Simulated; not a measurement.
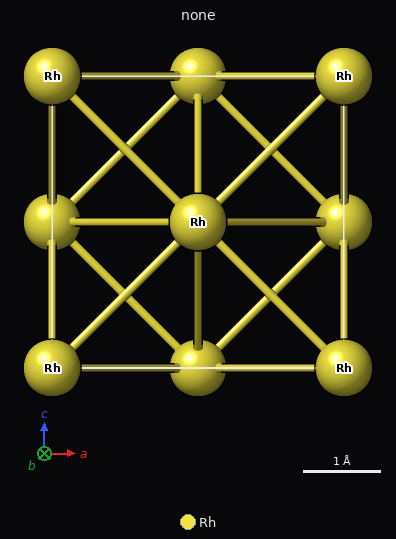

Solid Rh (set up in Fm-3m), relaxed (cell and atoms) with several dispersion corrections. The picture shows the result with none. The picture is a ball-and-stick view of the conventional cell (4 times the calculation's cell), seen along the b axis. Lengths and directions refer to the drawn axes.

Computed with an electronic-structure code: r2SCAN, built-in PAW. Settings: plane-wave cutoff 500 eV; k-point mesh 12 × 12 × 12; occupations fermi-dirac; smearing width 0.05 eV; no spin polarisation; cell and atoms relaxed; force threshold 0.01 eV/Å.

| dispersion correction | volume (Å³/atom) | a (Å) |
| --- | --- | --- |
| rVV10 | ? | ? |
| none | 13.710 | 3.799 |
| D3(BJ)-ATM | 13.627 | 3.792 |
| D4 | 13.585 | 3.788 |
| D3(BJ) | 13.537 | 3.783 |

Estimate the missing row from the others, and compare with the calculation.

Answer. With rVV10 the volume falls between D3(BJ) (13.537) and D4 (13.585). The calculation gives 13.577 Å³/atom (a = 3.787 Å). In order of volume: D3(BJ) < rVV10 < D4 < D3(BJ)-ATM < none; the spread is 1.3 %.

Whether another phase lies lower wasn't checked.

Cost: 5 timed runs behind this took 4.3 to 6.4 s of wall time each (median 5.2 s), on 2 threads of Arm Neoverse V1. Of these: r2SCAN cell relaxation, 4.3 s; r2SCAN+D4 cell relaxation, 5.2 s; r2SCAN+D3(BJ) cell relaxation, 5.3 s. The times give a sense of scale, and aren't a controlled comparison. The hosts were shared with other jobs. The program was a development build.
